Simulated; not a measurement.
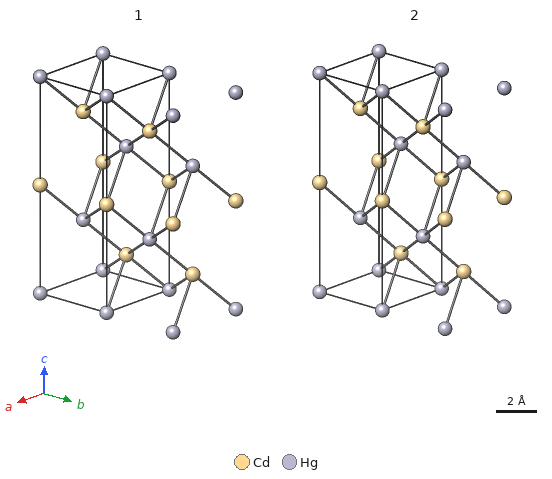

Two geometries of a crystal of CdHg (a generated structure, set up in R-3m), drawn at one scale. One is the start of a relaxation, the other its converged end. Style: ball-and-stick. Shown: the conventional cell (3 times the calculation's cell), repeated 1 × 2 × 1 with one cell outlined, from a free direction. Lengths and directions refer to the drawn axes.

Theory: DFT PBE, scalar-relativistic, plane waves, PAW. Settings: plane-wave cutoff 420 eV; k-point mesh 15 × 15 × 15; occupations gaussian; smearing width 0.1 eV; no spin polarisation; cell and atoms relaxed; force threshold 0.01 eV/Å; at most 60 steps.

**Which geometry has the lower energy?**

Structure 2 is the relaxed one. Case: In → Cd on all its sites, cell and atoms relaxed. The energy falls by 19.8 meV per atom in 5 accepted moves (7 points after the start). All forces vanish by symmetry, so only the cell relaxes. The pressure goes from −1.95 to 0.00 GPa. The line search rejected the trial step at point 4 of the run, counted from 0. The SCF was repeated once at an unchanged geometry on a basis and grid sized afresh for the cell, which shifted the energy by 0.9 meV per atom at most. No atom moves by more than 0.005 Å relative to the cell. The volume changes by −10.1 %, with a = b 3.789 → 3.574 Å (−5.7 %), c 13.385 → 13.523 Å (+1.0 %). Among the contacts that change: Cd–Hg 3.125 → 3.056 Å. Among the angles between lasting bonds that change: Cd–Hg–Cd 74.7° → 71.6°, Hg–Cd–Hg 74.7° → 71.6°, Hg–Cd–Hg 105.3° → 108.4°. The space group stays R-3m (No. 166).

Run time: the PBE cell relaxation behind this (2 atoms in its input) needed 2.3 min on one thread (processor not recorded). The program was a development build.
